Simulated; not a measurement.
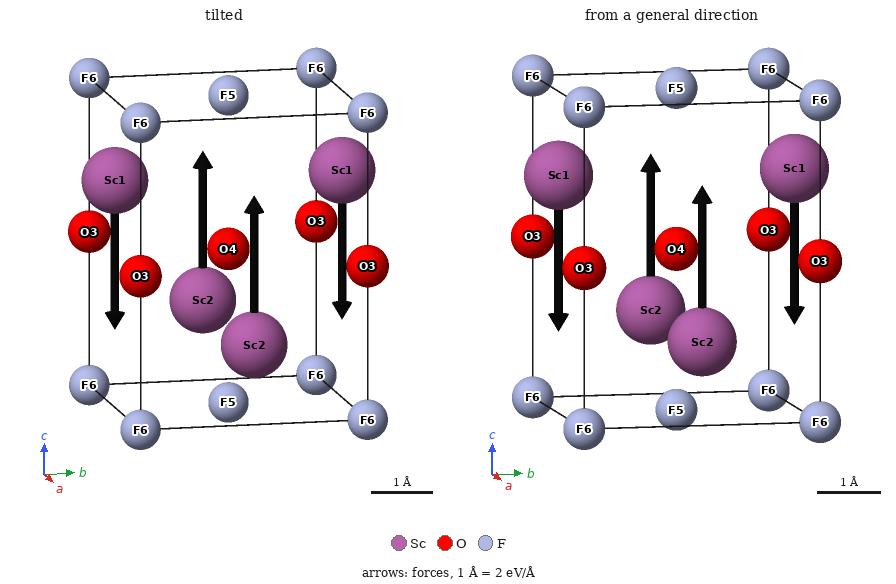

An orthographic spheres-only view of the structure, slightly off an axis and from a general direction. The simulation cell is drawn as a box. The arrows are the computed forces on the atoms.

System: ScOF. Computational set-up: DFT PBEsol, scalar-relativistic, plane waves, PAW, a kinetic-energy cutoff of 420 eV, k-point mesh 6×6×6, Gaussian smearing of 0.02 eV, no spin polarisation.

Could this be the end point of a relaxation?

No. The atoms still feel forces of up to about 4 eV/Å, far above a usual threshold of 0.01 to 0.03 eV/Å.

Which atom is pushed hardest?

Sc1 and Sc2, about 4 eV/Å.

The cell started as a structure listed in the Materials Project. The cell was then strained or its atoms displaced on purpose. A calculation with the program used it as input.

Cost: the PBEsol single point behind this (6 atoms in its input) took 6.4 s of wall time on one thread (processor not recorded). The program was a development build.
